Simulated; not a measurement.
Run report: Zr, geometry relaxation

System: Zr (P6₃/mmc, 6 atoms in the cell).
Method: DFT PBE, scalar-relativistic, plane waves, PAW, no spin polarisation.

The structure derives from a Materials Project entry. It belongs to a series of runs on one base structure; here: 0 of 6 Zr sites taken by Hf, cell and atoms relaxed. Figures and captions count atoms from 1; the log counts them from 0 in places.

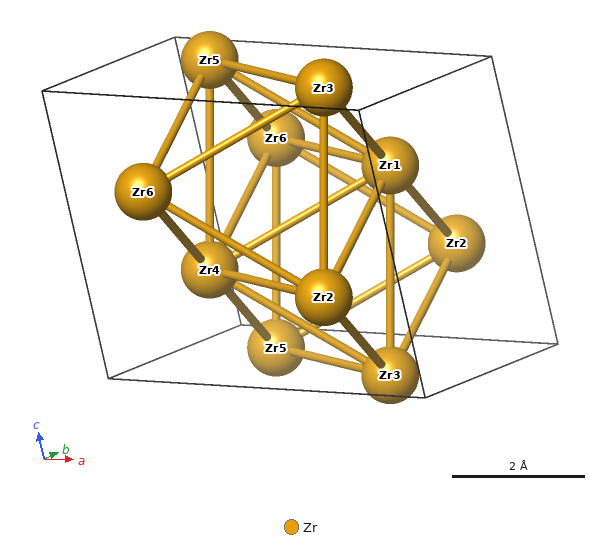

**Figure 1.** The starting structure (ball-and-stick view of the cell of the calculation, seen slightly off an axis; atoms are numbered from 1 in the order of the input). Near neighbours in the crystal (not all of them lie inside the picture): Zr has 12 Zr at 3.19 to 3.23 Å.

The input:
```yaml
crystal:
  lattice:
    - [0.0, 0.0, -5.1700808457]
    - [-4.8478363079, -2.7988995973, 0.0]
    - [0.0, 5.5977991947, 0.0]
  atoms:
    - { symbol: Zr, position: [0.75, 0.6666666667, 0.6666666667] }
    - { symbol: Zr, position: [0.75, 0.0, 0.3333333333] }
    - { symbol: Zr, position: [0.75, 0.3333333333, 1.0] }
    - { symbol: Zr, position: [0.25, 0.3333333333, 0.3333333333] }
    - { symbol: Zr, position: [0.25, 0.6666666667, 1.0] }
    - { symbol: Zr, position: [0.25, 1.0, 0.6666666667] }
basis:
  ecutwfc: 420
kpoints:
  mp_grid: { grid: [8, 9, 9] }
hamiltonian:
  xc: pbe
scf:
  occupations: { method: gaussian, width: 0.1 }
output:
  forces: true
  stress: true
  eigenvalues: true
  write_density: true
  write_potential: true
  elf: true
  volumetric_format: npy
relax:
  adjacent_minimum: "off"
  f_tol: 0.015
  max_steps: 60
  cell: { stress_tol: 0.15 }
```

Run as:
```bash
dft run input.yaml --threads 1 --pin off --max-ram 2560MiB --backend cpu --events-out ev --progress --plain --runs-dir out
```

Output:
```
Engine: dft, aarch64-unknown-linux-gnu
Pseudopotentials: kind: paw
Pseudopotential: Zr, paw, valence charge 12, recommended cutoff 420 eV (normal), Zr.paw
Functional definition: PBE
  parameter kappa = 0.804
  parameter beta = 0.06672455060314922
  exchange = pbe_x(kappa = kappa, mu = beta*pi^2/3)
  correlation = pbe_c(beta = beta)
Crystal: 6 atoms, lattice volume = 140.302 Å³
Basis set: ecut = 420 eV, 2777 PW (Γ), exchange–correlation on 72×80×80 points (8 copies of the dense FFT grid, shifted against one another)
Bands: 44, of which v1, the nominal top of the filled ones, is band 36 counted from 1 (35 counted from 0)
Symmetry: 72 space group operations
Space group: P63/mmc (ITA 194), of the structure as read, at distance tolerance 5.2e-5 Å
k-points: 60 of 648
Non-local potential: Zr, projectors of the file, l = 0: 3, l = 1: 2, l = 2: 2, l = 3: 2
PAW form: soft (Blöchl's): semilocal exchange-correlation on the pseudo side does not see the compensation charge
PAW one-centre angular grid: Zr, 590 points (default); XC on 64 Gauss nodes
Initial density: superposition of atomic densities (neutral atoms: chi_scale 0, normalization atom), corrected by the library's trained network
Initial wavefunctions: pseudopotential atomic-orbital guess
Functional: x = pbe(κ = 0.804, μ = 0.2195149727645171), c = pbe(β = 0.06672455060314922)
SCF iter   1: F=—  HF=-25103.027419 eV  |F-HF|=—  |Δ(HF+E_count)|=         —  Δρ=3.13e-3  dr2=5.88e-3  ethr=1.77e-3  ⟨swp⟩=5.8  Hψ=10035  notcnv=0
preconditioner: auto → Kerker (q_TF=auto, 2.441 Å⁻¹)  [metal: Δε(μ)=0.030 eV  Ē_g=2.565 eV  σ=0.100 eV  W_gap=0.17  n_scr=28 (ndim 8)  ℏωp=15.4 eV  f_vac=0.000  D(μ)=5.82/eV (n_scr^D=46)]
SCF iter   2: F=—  HF=-25103.028666 eV  |F-HF|=—  |Δ(HF+E_count)|=   1.25e-3  Δρ=1.87e-3  dr2=2.37e-3  ethr=8.17e-6  ⟨swp⟩=2.0  Hψ=4769  notcnv=0
SCF iter   3: F=—  HF=-25103.029556 eV  |F-HF|=—  |Δ(HF+E_count)|=   8.90e-4  Δρ=2.02e-4  dr2=4.25e-5  ethr=3.29e-6  ⟨swp⟩=2.3  Hψ=3911  notcnv=0
SCF iter   4: F=—  HF=-25103.029553 eV  |F-HF|=—  |Δ(HF+E_count)|=   2.60e-6  Δρ=6.08e-5  dr2=4.85e-6  ethr=5.90e-8  ⟨swp⟩=2.5  Hψ=4802  notcnv=0
iter 5 did not close the SCF: its close was put off for the readings that it lacked (scf_convergence_deferred on its scf_iter line)
SCF iter   5: F=-25103.029553 eV  HF=-25103.029553 eV  |F-HF|=3.37e-8  |Δ(HF+E_count)|=   1.64e-7  Δρ=9.67e-6  dr2=8.49e-8  ethr=6.74e-9  ⟨swp⟩=2.2  Hψ=3074  notcnv=0
SCF iter   6: F=-25103.029553 eV  HF=-25103.029553 eV  |F-HF|=4.69e-10  |Δ(HF+E_count)|=   4.29e-8  Δρ=1.28e-6  dr2=1.52e-9  ethr=1.18e-10  ⟨swp⟩=7.5  Hψ=15827  notcnv=0
SCF 1 converged in 6 iterations: F = -25103.029553 eV  dr2 = 1.52e-9
  greatest PAW one-centre occupation: 0.996 electrons in one spin orbital (limit 2), on the Zr atom at site 5 (counted from 0), in its partial waves of l = 0
relax step   1: F+E_penalty+E_count = -25103.02955344 eV  Δ(F+E_penalty+E_count) = +0.000e0 eV  max|allowed force component| = 6.682e-17 eV/Å  Δτ_max = 0.0000 Å  P = +0.005 GPa  Ω = 140.302 Å³  (6 SCF iters, dr2 threshold 1.00e-7 eV, accepted)
Initial density: handed on by an earlier stage of this run
Initial wavefunctions: pseudopotential atomic-orbital guess (no wavefunctions were taken with the density)
iter 1 solved again at ethr=1.48e-7 eV; its pass at ethr=3.10e-3 eV (dr2=1.07e-4 eV) is discarded
SCF iter   1: F=—  HF=-25103.029556 eV  |F-HF|=—  |Δ(HF+E_count)|=         —  Δρ=1.34e-6  dr2=1.66e-9  ethr=1.48e-7  ⟨swp⟩=3.1  Hψ=17747  notcnv=0
eigensolver tolerance schedule: the retry pair's looser diagonalisation over-reported the residual by 64374.99 of it (diagonalisation noise at an unbounded share of the residual, at the tolerance the schedule requests for it); recorded, not acted on — ethr = c·dr2/N_el stays at c = 1.0e-1
preconditioner: auto → Kerker (q_TF=auto, 2.441 Å⁻¹)  [metal: Δε(μ)=0.024 eV  Ē_g=2.566 eV  σ=0.100 eV  W_gap=0.13  n_scr=28 (ndim 8)  ℏωp=15.4 eV  f_vac=0.000  D(μ)=5.90/eV (n_scr^D=58)]
SCF iter   2: F=—  HF=-25103.029553 eV  |F-HF|=—  |Δ(HF+E_count)|=   2.28e-6  Δρ=8.18e-7  dr2=6.35e-10  ethr=2.30e-12  ⟨swp⟩=2.7  Hψ=5486  notcnv=0
SCF iter   3: F=-25103.029553 eV  HF=-25103.029553 eV  |F-HF|=7.28e-12  |Δ(HF+E_count)|=  2.22e-10  Δρ=2.15e-7  dr2=3.75e-11  ethr=1.00e-12  ⟨swp⟩=5.7  Hψ=11970  notcnv=0
SCF 2 converged in 3 iterations: F = -25103.029553 eV  dr2 = 3.75e-11
relax step   2: F+E_penalty+E_count = -25103.02955344 eV  Δ(F+E_penalty+E_count) = -1.528e-10 eV  max|allowed force component| = 6.836e-17 eV/Å  Δτ_max = 0.0000 Å  P = +0.005 GPa  Ω = 140.302 Å³  stress off target by 5.01e-2 GPa  SCF on the basis re-selected at this cell (its energy is not comparable with the rows above)  (3 SCF iters)
```

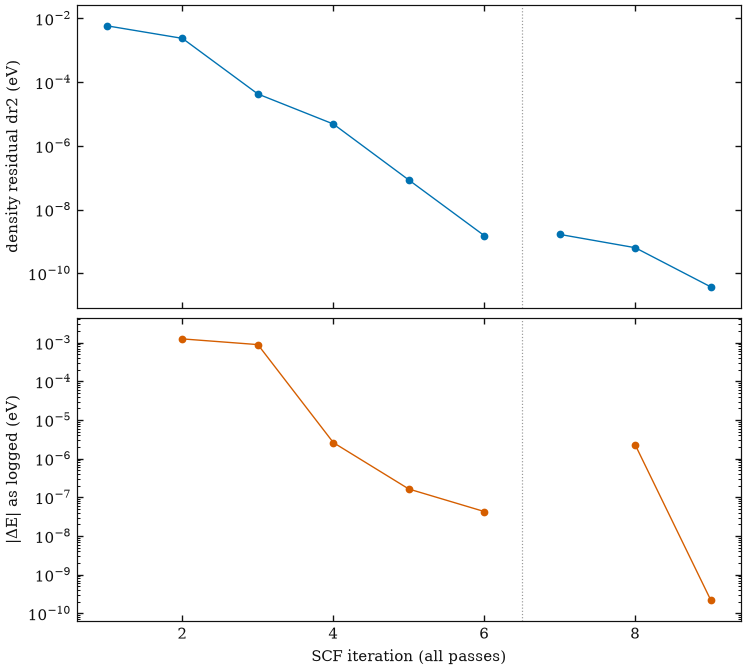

**Figure 2.** Convergence of the self-consistent field: density residual dr2 and size of the energy change against the SCF iteration. The dotted lines part the SCF passes of the relaxation: geometry steps, rejected trials and re-solves on a re-selected basis. The passes take 6 and 3 iterations.

```
basis re-selected at this cell: Δ(F+E_penalty+E_count) = -1.528e-10 eV, ΔP = +0.000 GPa vs the last step (what re-selecting the basis moved, of the pressure what is left beyond the Pulay correction that the steps carried, after the strain that the cell walked since its last selection, with what the two solves' SCF thresholds leave and, on support functions, any second-order correction that the steps lacked; it is no measure of the basis error at this ecutwfc). This SCF's stress stands 5.01e-2 GPa from its target on what of the cell is left free (relax.cell.stress_tol is 1.50e-1 GPa) and its largest allowed force component is 6.84e-17 eV/Å (relax.f_tol is 1.50e-2 eV/Å): within both
SCF converged after 3 iterations
Free energy (F): -25103.029553 eV
Harris-Foulkes:  -25103.029553 eV  (|F-HF|=7.28e-12)
Internal energy: -25103.000042 eV  (E = F + TS)
E sigma→0 (E₀):  -25103.014798 eV
Entropy (-TS):   -0.029511 eV (-4.919 meV/atom)
Fermi energy:    13.947194 eV
--- Per-component energies (eV) ---
  E_band       = -586.428779
  E_kinetic    = 1994.971109
  E_local      = -3773.370306  (includes V_loc(G=0)·N_el)
  E_nonlocal   = 483.050692
  E_hartree    = 1167.912537
  E_xc         = -968.493219
  E_vxc        = -1143.601585  (∫ρ·V_xc dr)
  E_paw        = -17724.681093  (= ΣΔE_a)
  E_vpaw       = -483.303817  (= ΣTr[D̂ρ^β])
  E_aug_tail   = 0.000146  (compensation charges beyond the density's cutoff)
  E_ewald      = -6282.389910
  E_smearing   = -0.029511  (= −TS)
  E_closure    = 0.000000  (closes the sum)
  Σ components = -25103.029553   (vs F -25103.029553, Δ=0.00e0)
--- Forces (eV/Å), atoms counted from 1 ---
  atom   1  Zr    -0.00000000    -0.00000000     0.00000000
  atom   2  Zr    -0.00000000    -0.00000000    -0.00000000
  atom   3  Zr    -0.00000000    -0.00000000     0.00000000
  atom   4  Zr     0.00000000     0.00000000    -0.00000000
  atom   5  Zr     0.00000000     0.00000000    -0.00000000
  atom   6  Zr     0.00000000     0.00000000     0.00000000
  max |Σ_I F_I| component: 4.93e-17 eV/Å
--- Stress (GPa, compression-positive) ---
        0.032070      -0.000000       0.000000
        0.000000       0.032070       0.000000
       -0.000000       0.000000      -0.050096
  P = ⅓ Tr σ = 0.0047 GPa (0.047 kbar)
--- Band table (eV; the first three rows and the last of 60) ---
  k-point 0: bands = ["-34.8955", "-34.7459", "-34.7262", "-34.7262", "-34.7262", "-34.7262", "-13.4147", "-13.1136", "-13.1136", "-12.9648", "-12.9648", "-12.9648", "-12.9648", "-12.8192", "-12.8192", "-12.8192", "-12.8192", "-12.8020", "-12.8020", "-12.5549", "-12.5549", "-12.4300", "-12.4183", "-12.4183", "8.2942", "10.9159", "11.8597", "11.8597", "12.5929", "12.5929", "12.5929", "12.5929", "12.8129", "12.8129", "14.1916", "14.1916", "14.1916", "14.1916", "14.8042", "14.8042", "14.9073", "15.0552", "15.4829", "15.4829"]
  k-point 1: bands = ["-34.8908", "-34.7439", "-34.7387", "-34.7368", "-34.7185", "-34.7175", "-13.4023", "-13.1375", "-13.1225", "-13.0015", "-12.9791", "-12.9425", "-12.9168", "-12.8903", "-12.8804", "-12.7656", "-12.7611", "-12.7555", "-12.7522", "-12.5823", "-12.5647", "-12.4469", "-12.4352", "-12.4224", "8.4098", "11.0226", "11.8640", "11.8824", "12.3607", "12.3692", "12.4661", "12.6853", "12.7368", "12.9698", "14.0788", "14.1232", "14.3489", "14.3959", "14.4800", "14.8228", "14.9117", "15.1672", "15.3790", "15.5850"]
  k-point 2: bands = ["-34.8774", "-34.7564", "-34.7474", "-34.7384", "-34.7145", "-34.7125", "-13.3660", "-13.1843", "-13.1112", "-13.0270", "-13.0218", "-12.9721", "-12.9314", "-12.8739", "-12.8434", "-12.7175", "-12.6987", "-12.6845", "-12.6642", "-12.6559", "-12.6031", "-12.5169", "-12.4509", "-12.4375", "8.7447", "11.3195", "11.8539", "11.9851", "11.9995", "12.0115", "12.0467", "12.5809", "12.6927", "13.2701", "14.0313", "14.0520", "14.1995", "14.2662", "14.5044", "14.6863", "15.1138", "15.2434", "15.2849", "15.4549"]
  k-point 59: bands = ["-34.7580", "-34.7580", "-34.7580", "-34.7580", "-34.7580", "-34.7580", "-13.1796", "-13.1796", "-13.1796", "-13.1796", "-13.1796", "-13.1796", "-12.6723", "-12.6723", "-12.6723", "-12.6723", "-12.6723", "-12.6723", "-12.6066", "-12.6066", "-12.6066", "-12.6066", "-12.6066", "-12.6066", "11.1778", "11.1778", "11.1778", "11.1778", "11.1778", "11.1778", "13.0663", "13.0663", "13.0663", "13.0663", "13.0663", "13.0663", "14.6782", "14.6782", "14.6782", "14.6782", "14.6782", "14.6782", "16.0446", "16.0446"]
--- Relaxed structure (1 steps of the walk, 1 accepted, 1 SCFs on fresh bases) ---
  F+E_penalty+E_count = -25103.02955344 eV   max|allowed force component| = 6.836e-17 eV/Å   (the final SCF, on the basis selected at the relaxed cell)
  cell:  # Å, volume = 140.3016 Å³
    - [0.0, 0.0, -5.1700808457]
    - [-4.84783630791157, -2.798899597326653, 0.0]
    - [2.886750616842044e-11, 5.597799194703306, 0.0]
  atoms:
    - { symbol: Zr, position: [0.7500000000000002, 0.6666666666666666, 0.6666666666666666] }
    - { symbol: Zr, position: [0.7500000000000002, 0.0, 0.33333333333333337] }
    - { symbol: Zr, position: [0.7500000000000002, 0.3333333333333333, 1.0] }
    - { symbol: Zr, position: [0.25000000000000006, 0.3333333333333333, 0.3333333333333333] }
    - { symbol: Zr, position: [0.25000000000000006, 0.6666666666666667, 1.0] }
    - { symbol: Zr, position: [0.25000000000000006, 1.0000000000000002, 0.6666666666666666] }
```

Trajectory as extended XYZ (Å, eV, eV/Å), 2 frames, from step=1 to step=2:
```
6
Lattice="0.0000 0.0000 -5.1701 -4.8478 -2.7989 0.0000 0.0000 5.5978 0.0000" Properties=species:S:1:pos:R:3:forces:R:3 step=1 energy=-25103.02955 pressure_GPa=0.00
Zr   -3.2319    1.8659   -3.8776    0.0000   0.0000   0.0000
Zr    0.0000    1.8659   -3.8776    0.0000   0.0000   0.0000
Zr   -1.6159    4.6648   -3.8776    0.0000   0.0000   0.0000
Zr   -1.6159    0.9330   -1.2925    0.0000   0.0000   0.0000
Zr   -3.2319    3.7319   -1.2925    0.0000   0.0000   0.0000
Zr   -4.8478    0.9330   -1.2925    0.0000   0.0000   0.0000
6
Lattice="0.0000 0.0000 -5.1701 -4.8478 -2.7989 0.0000 0.0000 5.5978 0.0000" Properties=species:S:1:pos:R:3:forces:R:3 step=2 energy=-25103.02955 pressure_GPa=0.00
Zr   -3.2319    1.8659   -3.8776    0.0000   0.0000   0.0000
Zr    0.0000    1.8659   -3.8776    0.0000   0.0000   0.0000
Zr   -1.6159    4.6648   -3.8776    0.0000   0.0000   0.0000
Zr   -1.6159    0.9330   -1.2925    0.0000   0.0000   0.0000
Zr   -3.2319    3.7319   -1.2925    0.0000   0.0000   0.0000
Zr   -4.8478    0.9330   -1.2925    0.0000   0.0000   0.0000
```

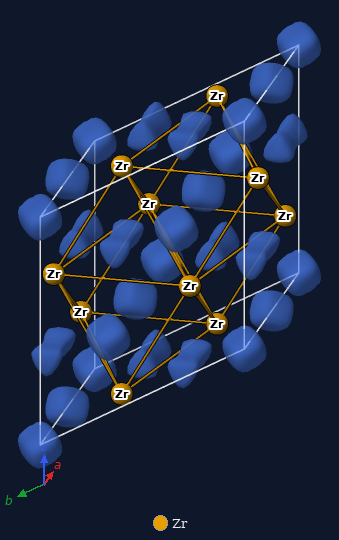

**Figure 3.** Isosurface of the ELF at 0.6 (blue), seen at an oblique angle. Core shells and regions of very low density are left out. Sticks mark near contacts. The outline is the calculation cell. Values along some short contacts: Zr–Zr (3.19 Å): the ELF is about 0.20 at the midpoint (no localised pair between them). Zr–Zr (3.23 Å): the ELF is about 0.25 at the midpoint; no shared electron pair. The fields are those of the smooth PAW valence density.

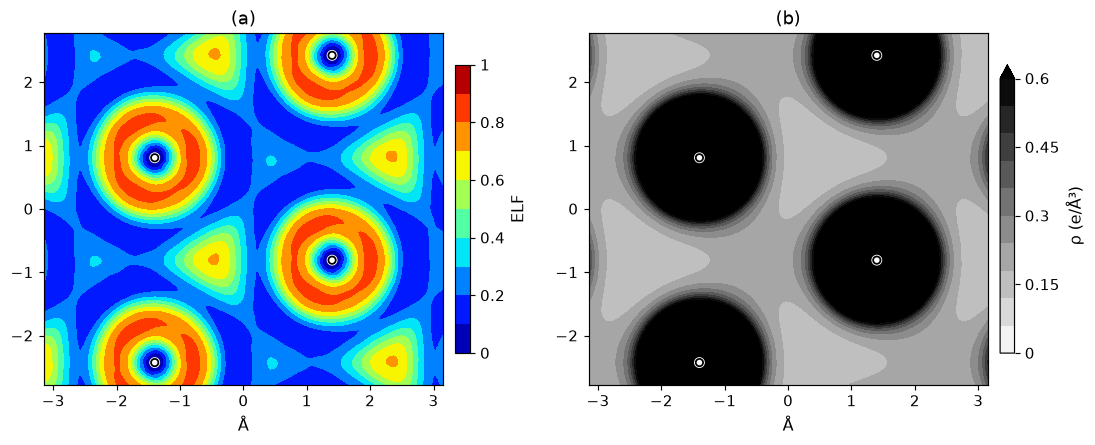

**Figure 4.** (a) electron localisation function; (b) valence pseudo-density on the (100) plane of the calculation cell. Circles mark the nuclei in the plane (Zr). Atoms in the plane: Zr. Zr–Zr (3.23 Å): ρ at the midpoint is about 0.17 e/Å³; the ELF is about 0.25 at the midpoint; no shared electron pair. Away from the nuclei the density in this plane falls to 0.13 e/Å³ at its lowest. The strong features right at Zr lie inside the PAW spheres (semicore, d or f shells) and say nothing about bonding.

Results in brief:

- outcome: converged
- space group (tolerance 0.01 Å): P6₃/mmc (194)
- electrons treated: 72
- free energy: −25103.0296 eV
- Fermi energy: 13.947 eV
- gap on the k-point mesh: none (metallic)
- pressure: 0.00 GPa
- final volume: 140.30 Å³
- largest force (length of the vector) at the end: under 0.001 eV/Å
- final cell: a = 5.170 Å, b = 5.598 Å, c = 5.598 Å, α = 120.00°, β = 90.00°, γ = 90.00°
- hardware: 1 thread of an Arm (aarch64) CPU, shared host
- wall time: 1.7 min
- peak memory: 0.62 GiB
